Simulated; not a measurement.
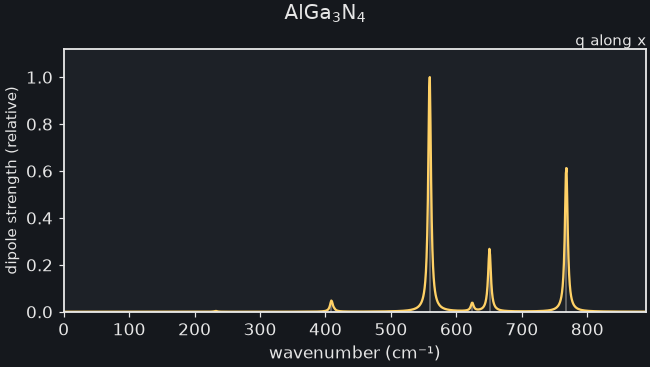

How it was computed, with an electronic-structure code: optical phonons of an insulator on the approach to the zone centre along x, y and z with the field of polar modes, imaginary frequencies are negative; plane waves with PAW datasets. Level: PBEsol, no spin polarisation.

| setting | value |
| --- | --- |
| wave cutoff | 420 eV |
| k mesh | 6×6×6 |
| occupations | fixed |
| pressure | 0 GPa |

Structure:
```yaml
crystal:
  lattice:
    - [4.46757, 0.00000, 0.00000]
    - [0.00000, 4.46757, 0.00000]
    - [0.00000, 0.00000, 4.46757]
  atoms:
    - { symbol: Al, position: [0.00000, 0.00000, 0.00000] }
    - { symbol: Ga, position: [0.50000, 0.50000, 0.00000] }
    - { symbol: Ga, position: [0.50000, 0.00000, 0.50000] }
    - { symbol: Ga, position: [0.00000, 0.50000, 0.50000] }
    - { symbol: N, position: [0.75503, 0.75503, 0.24497] }
    - { symbol: N, position: [0.75503, 0.24497, 0.75503] }
    - { symbol: N, position: [0.24497, 0.75503, 0.75503] }
    - { symbol: N, position: [0.24497, 0.24497, 0.24497] }
```

Figure. Polar optical modes, transverse and longitudinal, approaching the zone centre along x for AlGa₃N₄, space group P-43m (No. 215). Lines are broadened by Lorentzians of 5.1 cm⁻¹ full width; the spectrum is scaled to its strongest line.

The transverse (TO, twofold) lines lie at 409.1, 559.1 and 650.6 and the longitudinal (LO) ones at 624.2 and 767.9 cm⁻¹, the same along x, y and z by the cubic symmetry.

Caveats: response not fully shown to be converged on the k mesh.

A run of the PBEsol phonon calculation behind this took 5.2 min on 2 threads of Intel Xeon at 2.5 GHz (Skylake/Cascade Lake), with a peak memory of 1.9 GiB. The command was `dft run input.yaml --threads 2 --pin off --max-ram 7168MiB --backend cpu --events-out ev --progress --plain --runs-dir out`. The host was shared with other jobs. The program was a development build.
